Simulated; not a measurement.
**Band-structure calculation, with input and output: MoS2 (part 1 of 2)**

MoS2 (12 atoms in the cell), computed with DFT r2SCAN, scalar-relativistic, plane waves, PAW, no spin polarisation.

The structure derives from a Materials Project entry.

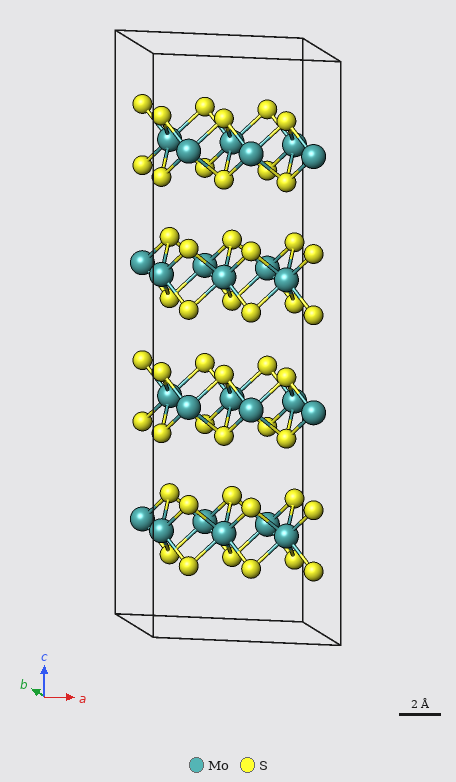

The structure as given in the input (ball-and-stick view of the 3 × 2 repeat of the cell, with the vacuum cut short, seen slightly off an axis). An atom can appear more than once, as a periodic image. Near neighbours in the periodic cell (some may lie outside the picture): Mo has 6 S at 2.41 Å; S has 3 Mo at 2.41 Å.

## Summary

- outcome: converged
- space group (tolerance 0.01 Å): P-3m1 (164)
- electrons treated: 104
- free energy: −27128.6073 eV
- Fermi energy: 6.385 eV
- gap on the k-point mesh: 1.22 eV
- gap on the band path: 1.22 eV
- pressure: −0.01 GPa
- largest force (length of the vector): 0.001 eV/Å
- hardware: 2 threads of Intel Xeon (Granite Rapids), 192 GiB of memory available, shared host
- wall time: 81 s (CPU time 2.7 min)
- peak memory: 2.2 GiB

## Remarks

Warnings of the run: the exchange-correlation potential is rough where the density is thin.

## Input file
```yaml
crystal:
  lattice:
    - [3.1843390137, 0.0, 0.0]
    - [-1.5921695068, 2.7577184801, 0.0]
    - [0.0, 0.0, 34.708097783]
  atoms:
    - { symbol: Mo, position: [0.6666666667, 0.3333333333, 0.906463538] }
    - { symbol: Mo, position: [0.6666666667, 0.3333333333, 0.2806122085] }
    - { symbol: Mo, position: [0.3333333333, 0.6666666667, 0.7193877915] }
    - { symbol: Mo, position: [0.3333333333, 0.6666666667, 0.093536462] }
    - { symbol: S, position: [0.3333333333, 0.6666666667, 0.95119868] }
    - { symbol: S, position: [0.3333333333, 0.6666666667, 0.3253296352] }
    - { symbol: S, position: [0.6666666667, 0.3333333333, 0.7641271857] }
    - { symbol: S, position: [0.6666666667, 0.3333333333, 0.1382722685] }
    - { symbol: S, position: [0.3333333333, 0.6666666667, 0.8617277315] }
    - { symbol: S, position: [0.3333333333, 0.6666666667, 0.2358728143] }
    - { symbol: S, position: [0.6666666667, 0.3333333333, 0.6746703648] }
    - { symbol: S, position: [0.6666666667, 0.3333333333, 0.04880132] }
basis:
  ecutwfc: 500
kpoints:
  mp_grid: { grid: [12, 12, 1] }
  band_path:
    path:
      - [[0.0, 0.0, 0.0], [0.5, 0.0, 0.0], [0.33333333, 0.33333333, 0.0], [0.0, 0.0, 0.0], [0.0, 0.0, 0.5], [0.5, 0.0, 0.5], [0.33333333, 0.33333333, 0.5], [0.0, 0.0, 0.5]]
      - [[0.5, 0.0, 0.5], [0.5, 0.0, 0.0]]
      - [[0.33333333, 0.33333333, 0.5], [0.33333333, 0.33333333, 0.0]]
    npoints: 10
hamiltonian:
  xc: r2scan
scf:
  occupations: { method: gaussian, width: 0.02 }
  n_extra_bands: 30
output:
  forces: true
  stress: true
  eigenvalues: true
  populations: true
  dos: { projected: true, de: 0.02, nscf_kmesh: { grid: [18, 18, 2] } }
  bader: false
  write_density: true
  write_potential: true
  elf: true
  volumetric_format: npy
```

Command:
```bash
dft run input.yaml --threads 2 --pin off --max-ram 5120MiB --backend cpu --events-out ev --progress --plain --runs-dir out
```

## The program's output
```
scf.n_extra_bands = 30 over 52 filled bands (N_el = 104.0): the run solves 82 bands
Engine: dft, x86_64-unknown-linux-gnu
Pseudopotentials: kind: paw
Pseudopotential: Mo, paw, valence charge 14, recommended cutoff 500 eV (meta_gga), Mo.paw
Pseudopotential: S, paw, valence charge 6, recommended cutoff 500 eV (meta_gga), S.paw
Functional definition: r2SCAN
  parameter k0 = 0.174
  parameter k1 = 0.065
  parameter a1 = 4.9479
  exchange = r2scan_x(k0 = k0, k1 = k1, a1 = a1)
  correlation = r2scan_c
Crystal: 12 atoms, lattice volume = 304.790 Å³
Basis set: ecut = 500 eV, 7729 PW (Γ), exchange–correlation on 96×96×1024 points (64 copies of the dense FFT grid, shifted against one another)
Bands: 82, of which v1, the nominal top of the filled ones, is band 52 counted from 1 (51 counted from 0)
Symmetry: 12 space group operations
Space group: P-3m1 (ITA 164), of the structure as read, at distance tolerance 6.7e-5 Å
k-points: 19 of 144
Non-local potential: Mo, projectors of the file, l = 0: 3, l = 1: 2, l = 2: 2, l = 3: 1
Non-local potential: S, projectors of the file, l = 0: 2, l = 1: 2, l = 2: 2
PAW form: soft (Blöchl's): semilocal exchange-correlation on the pseudo side does not see the compensation charge
PAW frozen core: Mo, regenerated for the run's functional (the file was generated under x = pbe(κ = 0.804, μ = 0.2195149727645171), c = pbe(β = 0.06672455060314922))
PAW frozen core: S, regenerated for the run's functional (the file was generated under x = pbe(κ = 0.804, μ = 0.2195149727645171), c = pbe(β = 0.06672455060314922))
PAW one-centre angular grid: Mo, 590 points (default); XC on 160 Gauss nodes
PAW one-centre angular grid: S, 302 points (default); XC on 160 Gauss nodes
Initial density: superposition of atomic densities (neutral atoms: chi_scale 0, normalization atom), corrected by the library's trained network
Initial wavefunctions: pseudopotential atomic-orbital guess
Functional: x = r2scan, c = r2scan; τ floored in thin density (d = 2e-4 eV/Å³)
SCF iter   1: F=—  HF=-27128.431177 eV  |F-HF|=—  |Δ(HF+E_count)|=         —  Δρ=8.36e-3  dr2=2.81e-1  dr2_τ=2.03e-1  ethr=1.77e-3  ⟨swp⟩=8.2  Hψ=7936  notcnv=0  defer=182
preconditioner: auto → Resta (q_TF=auto, 2.281 Å⁻¹)  ε∞=3.6  [insulator: Δε(μ)=1.174 eV  Ē_g=11.152 eV  σ=0.020 eV  W_gap=1.00  n_scr=30 (ndim 8)  ℏωp=18.0 eV  f_vac=0.273  D(μ)=0.00/eV (n_scr^D=0)  ε∞_Penn≈3.6  vacuum switching on, ρ_ref=9.0e-3 e/Å³]
SCF iter   2: F=—  HF=-27128.598898 eV  |F-HF|=—  |Δ(HF+E_count)|=   1.68e-1  Δρ=4.80e-3  dr2=8.02e-2  dr2_τ=1.43e-2  ethr=2.71e-4  ⟨swp⟩=2.7  Hψ=2590  notcnv=0  defer=429
SCF iter   3: F=—  HF=-27128.598224 eV  |F-HF|=—  |Δ(HF+E_count)|=   6.74e-4  Δρ=2.97e-3  dr2=1.19e-2  dr2_τ=9.27e-4  ethr=7.71e-5  ⟨swp⟩=2.3  Hψ=1806  notcnv=0  defer=432
SCF iter   4: F=—  HF=-27128.606529 eV  |F-HF|=—  |Δ(HF+E_count)|=   8.31e-3  Δρ=6.99e-4  dr2=2.04e-3  dr2_τ=7.38e-5  ethr=1.15e-5  ⟨swp⟩=3.4  Hψ=2600  notcnv=0  defer=432
SCF iter   5: F=—  HF=-27128.607011 eV  |F-HF|=—  |Δ(HF+E_count)|=   4.82e-4  Δρ=2.19e-4  dr2=5.52e-4  dr2_τ=2.80e-5  ethr=1.96e-6  ⟨swp⟩=2.2  Hψ=1635  notcnv=0  defer=432
SCF iter   6: F=—  HF=-27128.606992 eV  |F-HF|=—  |Δ(HF+E_count)|=   1.94e-5  Δρ=6.17e-5  dr2=2.29e-5  dr2_τ=8.00e-7  ethr=5.31e-7  ⟨swp⟩=2.0  Hψ=1422  notcnv=0  defer=432
SCF iter   7: F=—  HF=-27128.607335 eV  |F-HF|=—  |Δ(HF+E_count)|=   3.43e-4  Δρ=2.60e-5  dr2=9.31e-6  dr2_τ=1.25e-7  ethr=2.20e-8  ⟨swp⟩=2.0  Hψ=2056  notcnv=0  defer=432
SCF iter   8: F=—  HF=-27128.607335 eV  |F-HF|=—  |Δ(HF+E_count)|=   4.03e-7  Δρ=1.10e-5  dr2=1.57e-6  dr2_τ=3.44e-8  ethr=8.95e-9  ⟨swp⟩=2.2  Hψ=1592  notcnv=0  defer=432
SCF iter   9: F=—  HF=-27128.607335 eV  |F-HF|=—  |Δ(HF+E_count)|=   1.19e-7  Δρ=3.79e-6  dr2=1.36e-7  dr2_τ=7.00e-9  ethr=1.51e-9  ⟨swp⟩=2.5  Hψ=1882  notcnv=0  defer=432
SCF iter  10: F=-27128.607335 eV  HF=-27128.607335 eV  |F-HF|=3.29e-8  |Δ(HF+E_count)|=   8.78e-9  Δρ=1.99e-6  dr2=3.84e-8  dr2_τ=2.63e-9  ethr=9.62e-11  ⟨swp⟩=22.1  Hψ=14311  notcnv=0
SCF 1 converged in 10 iterations: F = -27128.607335 eV  dr2 = 3.84e-8
  greatest PAW one-centre occupation: 0.996 electrons in one spin orbital (limit 2), on the Mo atom at site 3 (counted from 0), in its partial waves of l = 0
```

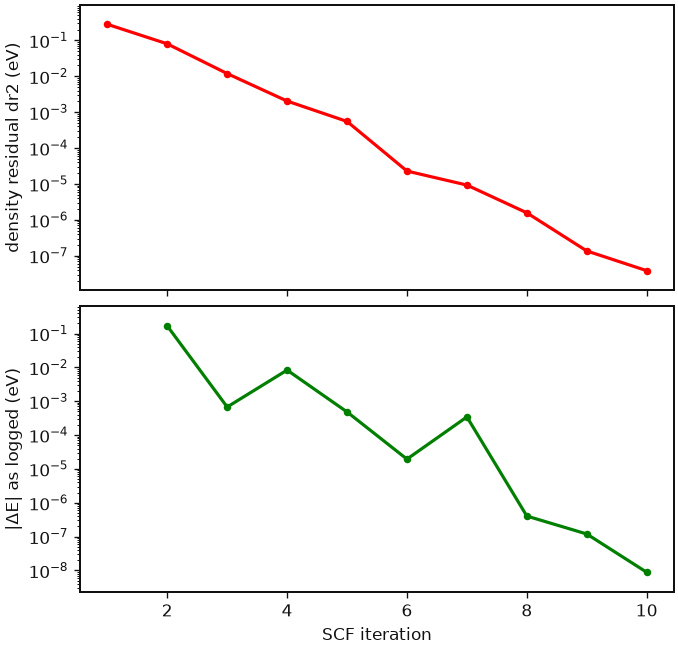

Convergence of the self-consistent field: density residual dr2 and size of the energy change against the SCF iteration. The residual falls at every step.

```
NSCF: frozen V_eff on 93 k-points
NSCF: frozen V_eff on 74 k-points
WARN: The output density's exchange-correlation potential varies sharply where the density is thin. Do not read a vacuum level from v_tot or v_xc, or from such a field of the output density. On a cell that repeats whose density bears no net charge and no dipole along the vacuum's axis use v_es (v_loc + v_h of the components); under efield.dipole_correction with no amplitude use v_es + v_field, which holds any external_charges[].barrier, or the levels of the report's work_function block, which leave it out; under a non-zero efield.amplitude the vacuum is tilted and has no level; on a cell that repeats and bears such a dipole with no correction it is tilted too, and efield.dipole_correction with no amplitude gives each side of its ramp a level where efield: is served; in a cell that repeats whose density bears a net charge (total_charge, or a fill off its count) it is curved and has none; of a slab under crystal.periodic whose density bears no net charge use v_es, which has a level on each side, short of where the two are joined; of another it falls or rises all the way out and has none; of a slab beside external_charges read slab_vacuum_level instead, which it has where they leave it neutral. The grid or the basis barely resolves most such structure, and the values can differ between equally converged runs; as a rule a tighter scf.convergence.dr2_threshold does not remove it. Where the density itself ripples (under the LDA too) a higher basis.ecutwfc lessens it. The files hold the spikes' plane waves up to the density's cutoff. Files: v_tot_of_output_density and the like, and their columns of v_z.tsv (output.write_potential); v_xc_of_output_density and the like, and their columns of v_comp_z.tsv (output.write_potential_components). Measured: with its Gaussian average of σ = 0.25 Å subtracted twice, the exchange-correlation potential is over 0.1 eV at 2764 of the grid points where the equally averaged density (valence and model cores) is under 1e-3 e/Å³, and 1.09 eV at the most among them, at an averaged density of 6.1e-8 e/Å³. The input density's (outcome.potential() and, of a run that writes arrays, v_tot and v_xc) is over 0.1 eV, so measured, at 1300 points of its own thin density, 0.309 eV at the most. See output.write_potential in the manual, Limitations
SCF converged after 10 iterations
Free energy (F): -27128.607335 eV
Harris-Foulkes:  -27128.607335 eV  (|F-HF|=3.29e-8)
Internal energy: -27128.607335 eV  (E = F + TS)
E sigma→0 (E₀):  -27128.607335 eV
Fermi energy:    6.384585 eV
--- Per-component energies (eV) ---
  E_band       = -1203.348985
  E_kinetic    = 2616.734648
  E_local      = -54470.486671  (includes V_loc(G=0)·N_el)
  E_nonlocal   = 793.581718
  E_hartree    = 26076.412982
  E_xc         = -1449.439412
  E_vxc        = -1782.896198  (∫ρ·V_xc dr)
  E_paw        = -17743.213653  (= ΣΔE_a)
  E_vpaw       = -616.422233  (= ΣTr[D̂ρ^β])
  E_aug_tail   = 0.000036  (compensation charges beyond the density's cutoff)
  E_vtau       = 103.329324  (kinetic-family band-sum trace: ∫τ·v_τ [+ j·A + Jᵃ·Aᵃ] dr)
  E_ewald      = 17049.565967
  E_core_change = -1.762949  (= ΣΔE_core)
  E_smearing   = -0.000000  (= −TS)
  E_closure    = 0.000000  (closes the sum)
  Σ components = -27128.607335   (vs F -27128.607335, Δ=0.00e0)
--- Forces (eV/Å), atoms counted from 1 ---
  atom   1  Mo     0.00000000     0.00000000    -0.00041017
  atom   2  Mo     0.00000000     0.00000000    -0.00024161
  atom   3  Mo    -0.00000000    -0.00000000     0.00024161
  atom   4  Mo    -0.00000000     0.00000000     0.00041017
  atom   5  S     -0.00000000     0.00000000    -0.00005292
  atom   6  S     -0.00000000    -0.00000000    -0.00016133
  atom   7  S      0.00000000     0.00000000    -0.00058622
  atom   8  S     -0.00000000     0.00000000    -0.00026896
  atom   9  S      0.00000000    -0.00000000     0.00026896
  atom  10  S      0.00000000    -0.00000000     0.00058622
  atom  11  S     -0.00000000    -0.00000000     0.00016133
  atom  12  S      0.00000000     0.00000000     0.00005292
  max |Σ_I F_I| component: 1.85e-17 eV/Å
```
